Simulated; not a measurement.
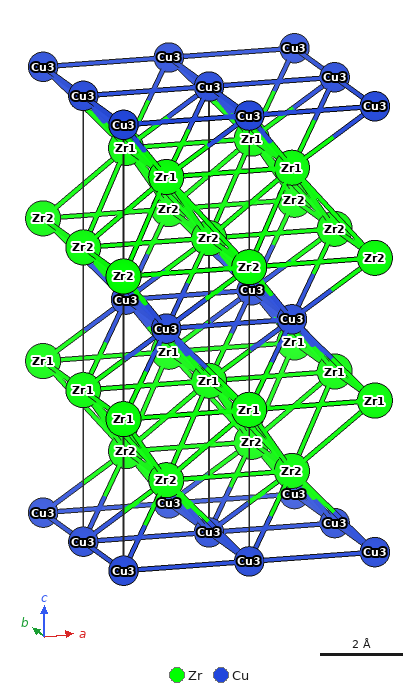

The starting point is a crystal of Zr2Cu (set up in I4/mmm). Style: ball-and-stick. Shown: the conventional cell (2 times the calculation's cell), repeated 2 × 2 × 1 with one cell outlined, slightly off an axis. Lengths and directions refer to the drawn axes.

Theory: DFT, LDA, PAW with the program's default frozen-core files, scalar-relativistic. Settings: plane-wave cutoff 420 eV; k-point mesh 14 × 14 × 14; occupations fermi dirac; smearing width 0.05 eV; no spin polarisation.

The variant: All lengths are scaled by −2.0 % (volume −6.0 %), the atoms keeping their fractional coordinates. No relaxation follows.

Input file:
```yaml
crystal:
  lattice:
    - [-1.5773295522, 1.5773295522, 5.4774536855]
    - [1.5773295522, -1.5773295522, 5.4774536855]
    - [1.5773295522, 1.5773295522, -5.4774536855]
  atoms:
    - { symbol: Zr, position: [0.34, 0.34, 0.0] }
    - { symbol: Zr, position: [0.66, 0.66, 0.0] }
    - { symbol: Cu, position: [0.0, 0.0, 0.0] }
kpoints:
  mp_grid: { grid: [14, 14, 14] }
scf:
  occupations: { method: fermi_dirac, width: 0.05 }
hamiltonian:
  xc: lda
  pseudopotentials: { kind: paw }
output:
  forces: true
  stress: true
  eigenvalues: true
  efg: { contact_densities: true }
```

Launched with:
```bash
dft run input.yaml --threads 1 --pin off --max-ram 4096MiB --backend cpu --events-out ev --progress --plain --runs-dir out
```

### Predict the response.

Some distances before and after: Zr–Zr 3.220 → 3.155 Å, Cu–Cu 3.220 → 3.155 Å, Zr–Zr 3.039 → 2.977 Å, Cu–Zr 2.896 → 2.837 Å. The space group stays I4/mmm (No. 139). It lowers the energy by 19.7 meV per atom. Pressure: −6.0 GPa before, 0.9 GPa after. The principal stresses (compression positive) are 1.1 GPa along c and 0.9 GPa across it. The largest forces, 1.3 eV/Å, act on Zr1 and Zr2; on Zr2 it points along −c.

Drawn alike, the variant:

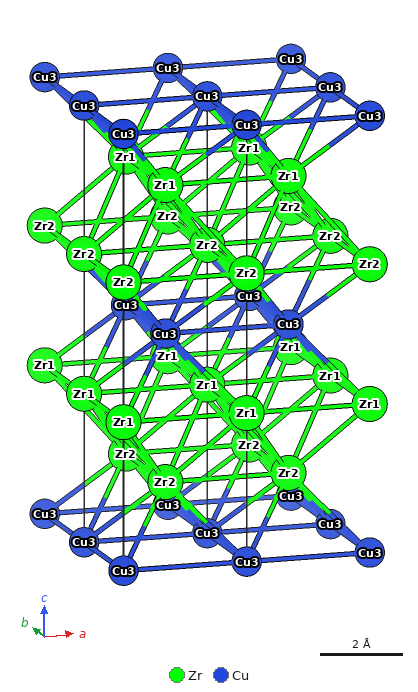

Run times: of two timed runs behind this (inputs of 3 atoms), the shorter took 20 s of wall time and the longer 55 s, on one thread of Arm Neoverse V1. The hosts were shared, and the program was a development build.
